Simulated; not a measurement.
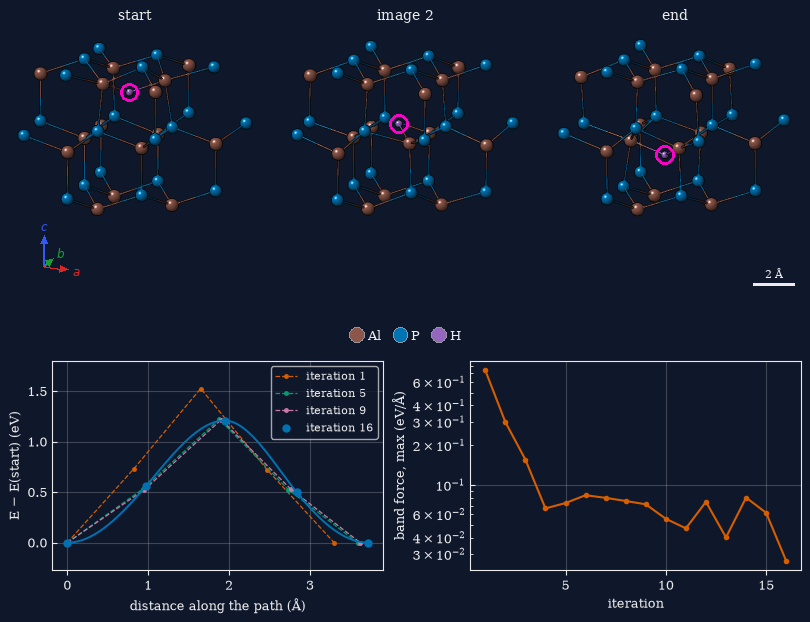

A nudged-elastic-band calculation for a defect cell of composition Al16P16H (cell charge −1) (33 atoms in the cell). Images are numbered from 0 (start) to 4 (end). The plot follows the band through its iterations. A ball-and-stick model of the atoms within 5.8 Å of the middle of the path, seen slightly off an axis. The moving atom is ringed, with any periodic copies. Bonds to atoms that aren't drawn are left out.

All numbers below come from DFT PBEsol, scalar-relativistic, plane waves, PAW. Set-up: plane-wave cutoff 420 eV; k-point mesh 2 × 2 × 2; Gaussian smearing 0.02 eV; 3 movable images; climbing image.

### Did the band converge, and can the barrier be trusted?

The run is converged, with reservations. The band converged in 16 iterations. The largest component of the band force went from 0.74 to 0.027 eV/Å. The climbing image converged on the top of the path. Its curvatures weren't checked. The first iteration put the highest image at 1.53 eV. The two ends have the same energy, and the highest point, image 2, lies 1.21 eV above the start.

Limits of the set-up: the periodic images lie only 7.7 Å apart, so the values are limited by the cell's size; the cell is charged, on a uniform background, and energies carry no finite-size correction.

The run took 2.2 min on 4 threads of AMD EPYC 9R45 96-Core Processor (Zen 5) (shared host), peak memory 3 GiB.
